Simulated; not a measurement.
**Single-point calculation, with input and output: Mn3AlN (part 2 of 2)**

Mn3AlN (Pm-3m, 10 atoms in the cell); DFT PBE, scalar-relativistic, plane waves, PAW, spin-polarised; cutoff 420 eV, 10×10×5 k-mesh, Gaussian smearing of 0.1 eV, collinear spins. The structure derives from a Materials Project entry. It belongs to a series of runs on one base structure; here: antiferromagnetic, doubled cell, propagation vector (0, 1/2, 1/2).

Geometry of the input (Å; fractional positions):
```
3.7696  0.0000  0.0000
0.0000  3.7696  3.7696
0.0000  0.0000  7.5393
Mn 0.5000  0.0000  0.0000
Mn 0.0000  0.5000  0.7500
Mn 0.0000  0.0000  0.2500
Al 0.5000  0.5000  0.0000
N  0.0000  0.0000  0.0000
Mn 0.5000  0.0000  0.5000
Mn 0.0000  0.5000  0.2500
Mn 0.0000  0.0000  0.7500
Al 0.5000  0.5000  0.5000
N  0.0000  0.0000  0.5000
```

Output, continued
```
  k-point 0 ↑: bands = ["-63.8426", "-63.5626", "-63.5405", "-62.3395", "-62.3146", "-62.0579", "-32.7305", "-32.6084", "-32.6035", "-32.5076", "-32.3871", "-32.3628", "-32.2658", "-32.2505", "-32.2495", "-31.6111", "-31.4595", "-31.2921", "-31.0017", "-30.9300", "-30.9244", "-30.8900", "-30.6890", "-30.6713", "-1.6045", "-0.3046", "7.8296", "8.0645", "8.0682", "9.9464", "10.5145", "11.1266", "11.1312", "11.1341", "12.5278", "12.5414", "12.9039", "12.9568", "13.0144", "13.0716", "13.0933", "13.5438", "14.6051", "14.6334", "14.8326", "14.9689", "15.3055", "15.3505", "15.4062", "15.7642", "16.0035", "16.1941", "16.2437", "16.3776", "16.9773", "17.1195", "17.1900", "17.2910", "17.5917", "17.6153", "17.8902", "17.9444", "18.0733", "18.6514", "18.6539", "18.6623", "19.7291", "20.4675", "21.4933", "21.5144", "23.0362", "23.0436", "23.2994", "23.7551", "23.8941", "23.8965", "26.8035", "28.8558"]
  k-point 1 ↑: bands = ["-63.8425", "-63.5605", "-63.5426", "-62.3371", "-62.3170", "-62.0578", "-32.7304", "-32.6109", "-32.5955", "-32.4957", "-32.3952", "-32.3563", "-32.2666", "-32.2657", "-32.2499", "-31.5954", "-31.4727", "-31.2919", "-30.9926", "-30.9313", "-30.9232", "-30.9024", "-30.6888", "-30.6714", "-1.4946", "-0.4468", "7.9567", "8.1868", "8.2830", "10.0325", "10.4241", "10.6898", "10.8580", "10.9682", "12.4364", "12.6115", "12.9839", "13.0484", "13.0659", "13.1061", "13.2587", "13.5390", "14.3867", "14.6067", "14.6762", "15.0063", "15.3622", "15.3758", "15.4807", "15.7928", "16.0586", "16.1864", "16.3189", "16.3905", "16.8072", "16.8353", "17.2134", "17.3382", "17.6033", "17.6164", "17.8910", "17.9179", "18.1782", "18.6055", "18.9847", "19.0954", "19.9252", "20.6539", "21.2884", "21.2897", "22.5634", "23.1588", "23.5052", "23.7084", "24.1596", "25.0625", "26.8471", "27.3350"]
  k-point 2 ↑: bands = ["-63.8425", "-63.5550", "-63.5481", "-62.3310", "-62.3232", "-62.0578", "-32.7302", "-32.6123", "-32.5868", "-32.4611", "-32.4207", "-32.3368", "-32.3034", "-32.2654", "-32.2504", "-31.5555", "-31.5085", "-31.2917", "-30.9673", "-30.9330", "-30.9328", "-30.9219", "-30.6885", "-30.6716", "-1.1951", "-0.7971", "8.2465", "8.3752", "8.8915", "9.7761", "10.2178", "10.2747", "10.3781", "10.6236", "12.5428", "12.7450", "13.0312", "13.0723", "13.1122", "13.2532", "13.5412", "13.6615", "13.9839", "14.1700", "14.7920", "15.1314", "15.2346", "15.3484", "15.6366", "15.6527", "16.0038", "16.2277", "16.3707", "16.4325", "16.6693", "16.7926", "17.0713", "17.1758", "17.6465", "17.7749", "17.8564", "17.8784", "18.2617", "18.7517", "19.7038", "20.0697", "20.1746", "20.6153", "20.7525", "21.2903", "21.9663", "23.2613", "24.1220", "24.6301", "24.8084", "24.9059", "26.0672", "26.3301"]
  k-point 107 ↓: bands = ["-63.8413", "-63.5626", "-63.5408", "-62.3381", "-62.3152", "-62.0590", "-32.7715", "-32.6030", "-32.5786", "-32.5024", "-32.3907", "-32.3504", "-32.2664", "-32.2528", "-32.2466", "-31.6349", "-31.4718", "-31.2500", "-31.0040", "-30.9616", "-30.9395", "-30.8963", "-30.6782", "-30.6604", "-0.3483", "-0.3280", "7.8909", "8.0219", "8.6936", "8.7079", "9.3041", "9.3071", "10.3251", "10.5281", "12.2052", "12.5121", "12.7229", "13.2024", "13.4973", "13.7037", "14.0857", "14.3236", "14.6502", "14.6815", "14.7602", "14.8096", "15.0141", "15.2161", "15.2430", "15.4433", "15.4994", "15.6400", "16.0526", "16.2805", "16.7155", "16.8769", "16.9319", "17.0896", "17.4602", "17.8910", "18.2367", "18.3064", "18.6067", "18.8550", "19.4359", "19.9004", "20.1107", "20.4476", "21.7067", "21.9013", "21.9452", "22.4648", "23.5979", "23.7916", "24.4233", "24.4894", "26.5414", "26.6111"]
--- Löwdin populations: 10 sites ---
  site symbol       q [e]    m [muB]
     0     Mn     14.4755     1.6978
     1     Mn     14.5152     1.1763
     2     Mn     14.5152     1.1763
     3     Al      3.5245     0.0076
     4      N      5.5865    -0.0303
     5     Mn     14.4755    -1.6978
     6     Mn     14.5152    -1.1763
     7     Mn     14.5152    -1.1763
     8     Al      3.5245    -0.0076
     9      N      5.5865     0.0303
  spilling = 0.007227 (of n_electrons = 106.000000)
```

File populations.tsv
```
# site	symbol	l	j	q_up	q_dn
# orbitals = lowdin
# n_electrons = 106.000000
# spilling = 0.007227
0	Mn	0_3S	-	0.998124	0.998229
0	Mn	0_4S	-	0.236047	0.225640
0	Mn	1_3P	-	2.996271	2.996191
0	Mn	2_3D	-	3.856186	2.168778
1	Mn	0_3S	-	0.998150	0.998201
1	Mn	0_4S	-	0.235620	0.227868
1	Mn	1_3P	-	2.996330	2.996049
1	Mn	2_3D	-	3.615694	2.447330
2	Mn	0_3S	-	0.998150	0.998201
2	Mn	0_4S	-	0.235620	0.227868
2	Mn	1_3P	-	2.996330	2.996049
2	Mn	2_3D	-	3.615694	2.447330
3	Al	0_3S	-	0.542057	0.542355
3	Al	1_3P	-	1.224016	1.216077
4	N	0_2S	-	0.753923	0.755576
4	N	1_2P	-	2.024183	2.052808
5	Mn	0_3S	-	0.998229	0.998124
5	Mn	0_4S	-	0.225640	0.236047
5	Mn	1_3P	-	2.996191	2.996271
5	Mn	2_3D	-	2.168778	3.856186
6	Mn	0_3S	-	0.998201	0.998150
6	Mn	0_4S	-	0.227868	0.235620
6	Mn	1_3P	-	2.996049	2.996330
6	Mn	2_3D	-	2.447330	3.615694
7	Mn	0_3S	-	0.998201	0.998150
7	Mn	0_4S	-	0.227868	0.235620
7	Mn	1_3P	-	2.996049	2.996330
7	Mn	2_3D	-	2.447330	3.615694
8	Al	0_3S	-	0.542355	0.542057
8	Al	1_3P	-	1.216077	1.224016
9	N	0_2S	-	0.755576	0.753923
9	N	1_2P	-	2.052808	2.024183
```

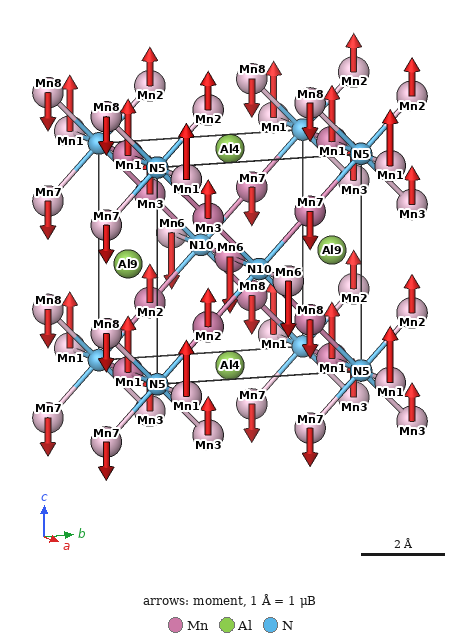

Fig. 1: Magnetic moments of the sites as red arrows (ball-and-stick view of the reduced cell, seen slightly off an axis; neighbours outside the cell are drawn fainter; atoms are numbered from 1 in the order of the input); small moments hardly show. The run is collinear, so the axis drawn is arbitrary. Site moments: Mn1 (1.40 μB); Mn6 (−1.40 μB); Mn3 (0.97 μB); Mn8 (−0.97 μB); Mn2 (0.97 μB); Mn7 (−0.97 μB). They are counted near the atoms and needn't add up to the moment of the cell.

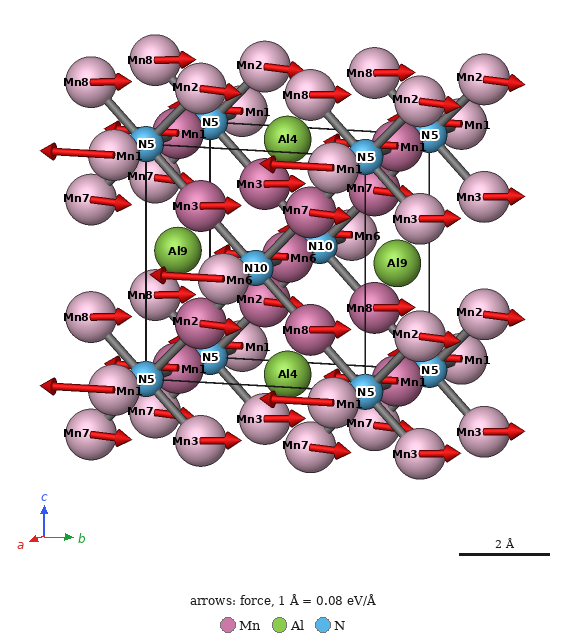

Fig. 2: Forces on the atoms as red arrows (ball-and-stick view of the reduced cell, seen slightly off an axis; neighbours outside the cell are drawn fainter; atoms are numbered from 1 in the order of the input); the smallest are left out. The largest act on Mn1, Mn6 (0.14 eV/Å); Mn2, Mn3, Mn7, Mn8 (0.08 eV/Å). The geometry is not a stationary point of this energy.

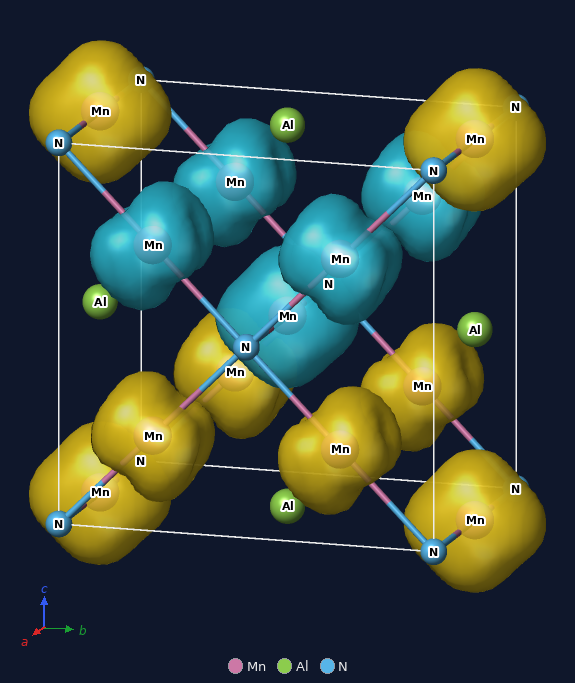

Fig. 3: Isosurfaces of the spin density (up minus down) at +0.1 (yellow) and −0.1 e/Å³ (cyan), seen slightly off an axis. Sticks mark near contacts. The outline is the cell set on symmetry axes of the magnetic structure. The cell of the calculation (10 atoms) carries 0.0 μB net. The fields are those of the smooth PAW valence density.

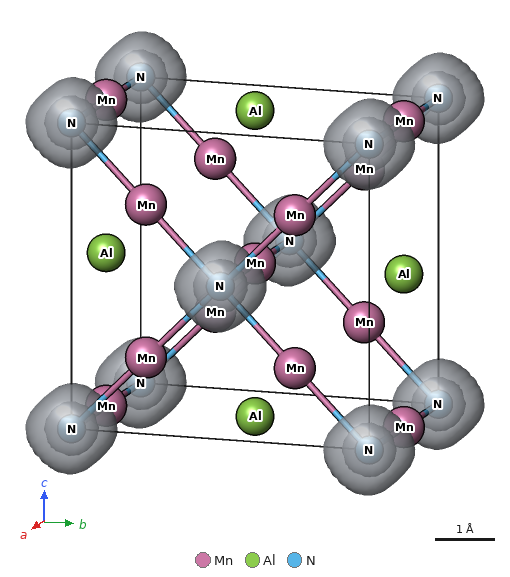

Fig. 4: Isosurface of the electron localisation function at 0.7 (grey), seen slightly off an axis. Only the valence region is drawn (cores and ρ < 0.01 e/Å³ removed). Sticks mark near contacts. The outline is the cell set on symmetry axes of the magnetic structure. Values along some short contacts: Mn–N (1.88 Å): the ELF is about 0.25 at the midpoint; a polar contact without a shared pair, in a metal. Mn–Al (2.67 Å): the ELF is about 0.40 at the midpoint (no shared electron pair).

Timing: the PBE single point behind this (10 atoms in its input) took 3.2 min on one thread of Arm Neoverse V2, with a peak memory of 1.1 GiB. The command was `dft run input.yaml --threads 1 --pin off --max-ram 2560MiB --backend cpu --events-out ev --progress --plain --runs-dir out`. The host was shared, so the time is rough. The program was a development build.
